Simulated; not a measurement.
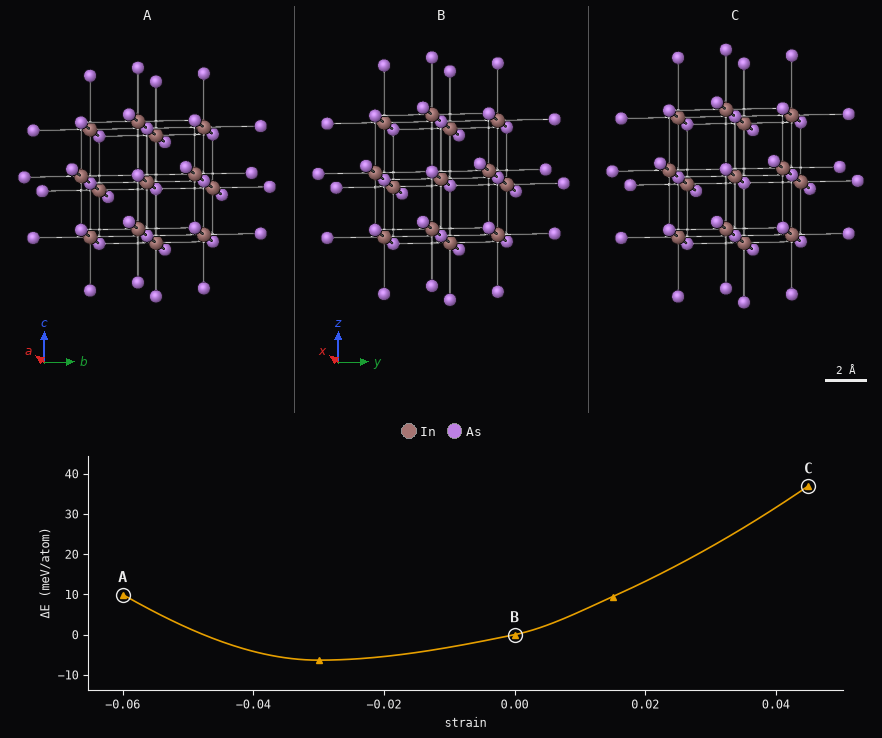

A scan of crystalline InAs (Fm-3m): the cell is strained along z alone, with the atoms kept at their fractional coordinates. x, y and z are the Cartesian axes of the input. The lettered frames are marked on the plot. Style: ball-and-stick. Shown: the conventional cell (4 times the calculation's cell), along the a axis, with a slight tilt. Lengths and directions refer to the drawn axes.

Method: DFT PBEsol, scalar-relativistic, plane waves, PAW. Set-up: plane-wave cutoff 420 eV; k-point mesh 14 × 14 × 14; occupations gaussian; smearing width 0.15 eV; no spin polarisation. Energies (free energies at the smearing named) are counted from the cell as listed in its source, which wasn't relaxed.

Q: What does the scan show?

A: The lowest computed point lies at the strain −0.03 (−6.3 meV/atom). At the ends of the scan the energy is 10.0 meV/atom (−0.06) and 37.0 meV/atom (0.045). The unrelaxed reference is under a pressure of −3.4 GPa, which tilts the curve. The distortion takes the space group from Fm-3m to I4/mmm. At the strain −0.06 the cell of the drawing goes c 5.755 → 5.409 Å.

The computed points:

| strain | ΔE (meV/atom) |
| --- | --- |
| −0.060 | 10.0 |
| −0.030 | −6.3 |
| 0.000 | 0.0 |
| 0.015 | 9.4 |
| 0.045 | 37.0 |

Run times: 4 of the runs behind this (PBEsol single point; inputs of 2 atoms) took 9 to 21 s of wall time each, on one thread (processor not recorded). The program was a development build.
